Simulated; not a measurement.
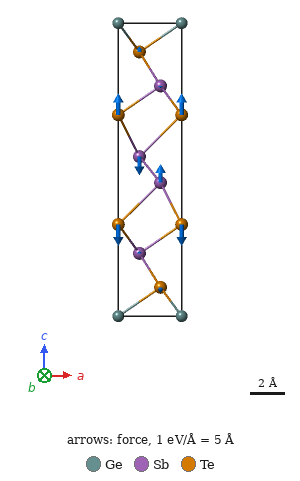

Starting geometry of a crystal of GeSb4Te4 (set up in P-3m1) with the computed forces as blue arrows. Style: ball-and-stick. Shown: the cell of the calculation, along the b axis.

Method: DFT r2SCAN, scalar-relativistic, plane waves, PAW. (plane-wave cutoff 500 eV; k-point mesh 12 × 12 × 2; occupations gaussian; smearing width 0.1 eV; no spin polarisation; cell and atoms relaxed; force threshold 0.005 eV/Å; at most 80 steps)

Is this structure relaxed? If not, where do the atoms go?

Answer. It isn't relaxed: the largest force vector, on Te atoms, is 0.25 eV/Å. The final displacements follow the starting forces only in part (cosine between the two patterns 0.66). The largest moves relative to the cell, 0.28 Å, are those of Te atoms. Largest moves by element: Te 0.28 Å, Sb 0.19 Å. Ge stays in place. The volume changes by +2.0 %, with a = b 4.334 → 4.285 Å (−1.1 %), c 17.367 → 18.118 Å (+4.3 %). Some distances before and after: Sb–Te 3.522 → 3.811 Å, Ge–Te 3.028 → 2.991 Å, Sb–Te 3.032 → 3.002 Å, Sb–Sb 2.942 → 2.914 Å. The space group stays P-3m1 (No. 164). After 7 accepted moves (8 points after the start) the energy has fallen by 65.5 meV per cell of the calculation. The largest force component goes from 0.25 to 0.00018 eV/Å. Pressure: −0.65 GPa at the start and 0.00 GPa at the end. The SCF was repeated once at an unchanged geometry on a basis and grid sized afresh for the cell, which shifted the energy by 0.8 meV per cell of the calculation at most. The run took 10 min on 2 threads of Intel(R) Xeon(R) Platinum 8259CL CPU @ 2.50GHz (Skylake/Cascade Lake), on a shared host, peak memory 1.8 GiB.
